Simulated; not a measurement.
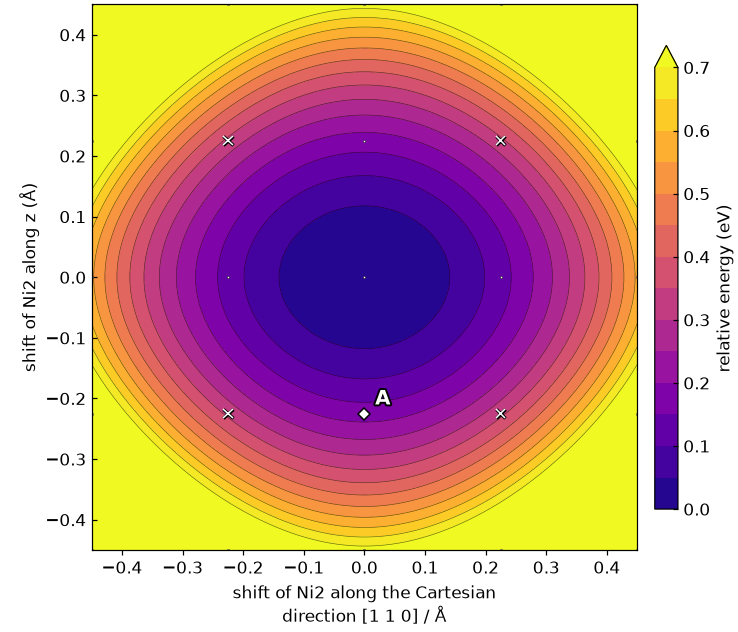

ZnNi (P4/mmm, No. 123; 2 atoms in the cell). Atom Ni2 is moved over a plane while all other atoms and the cell stay fixed (its periodic images move with it) (x along [1 0 0], y along [0 1 0], z along [0 0 1] of the conventional cell). The first coordinate is: shift of Ni2 along the Cartesian direction [1 1 0]; the second: shift of Ni2 along z. The scan uses a 5 × 5 grid; 8 points were computed and 13 follow by symmetry. At 4 points there is no value. Points are written as (first, second). Energies are in eV per cell, from the lowest grid point. The runs have no spin polarisation; a magnetic state may lie lower. The calculation used DFT PBE, scalar-relativistic, plane waves, PAW. Settings: cutoff 420 eV, k-mesh 22×22×18 in the order of the run's cell vectors, gaussian smearing 0.15 eV, no spin polarisation.

Drawn: filled contours, crosses at grid points without a value, dots at the grid points, one colour for all values above the top of the scale, the point A. Between grid points the surface is interpolated.

Question: Is A at rest? If not, where is it pushed?

Answer: A, at (0.000 Å, −0.225 Å), is not a stationary point. The computed force is 1.6 eV/Å in the plane, pointing up in the picture (components 0.0 and 1.6 eV/Å).
